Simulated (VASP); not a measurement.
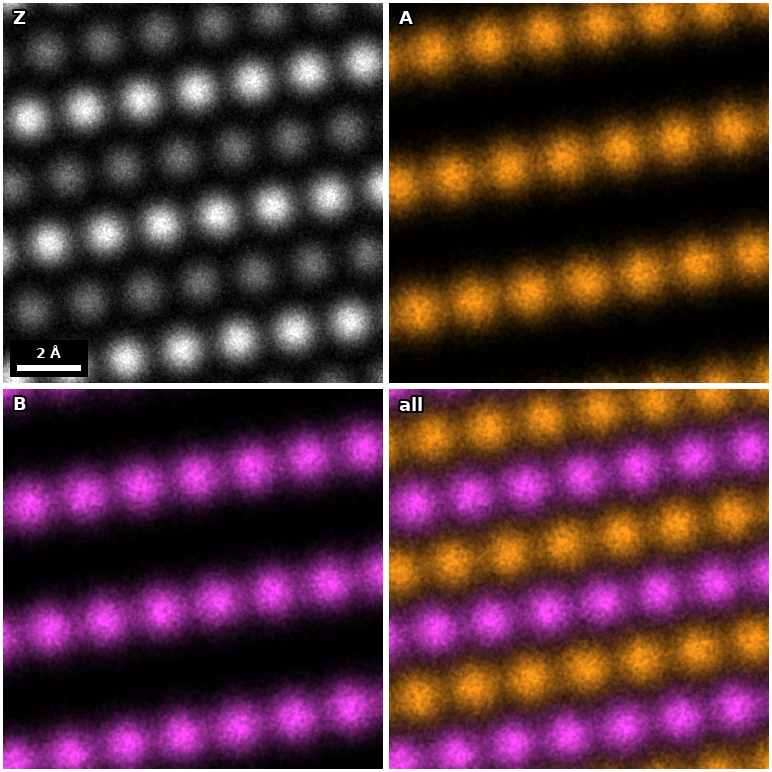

TePb (Pm-3m, No. 221) along [210]. Panel Z: The image is simulated as a sum over atoms of Z^1.7, blurred by a 1.03 Å probe (no channelling). The probe carries 15 % of its weight in a tail 2.5 times as wide. Shot noise was added. The other panels are simulated element maps (the number of atoms of one element along the beam, blurred by 1.3 Å, with counting noise; each on its own scale, no channelling); the last overlays them. Atomic positions: a cell listed in the Materials Project, as set up for an electronic-structure calculation.

```xyz
2
Lattice="4.0023 0.0000 0.0000 0.0000 4.0023 0.0000 0.0000 0.0000 4.0023" Properties=species:S:1:pos:R:3 pbc="T T T"
Pb    0.0000    0.0000    0.0000
Te    2.0011    2.0011    2.0011
```

### Which element does each lettered map show?

A: Te, B: Pb. The projected cell (1.79 × 4.00 Å, 90°) holds 2 columns: 1 of Pb and 1 of Te. No column is shared by two of the mapped elements.

Timing: the PBE single point behind this (2 atoms in its input) took 13 s of wall time on one MPI rank of Intel Xeon 6975P-C (Granite Rapids). Command: `mpirun -np 1 vasp_std > vasp.out`. The host was shared with other jobs.
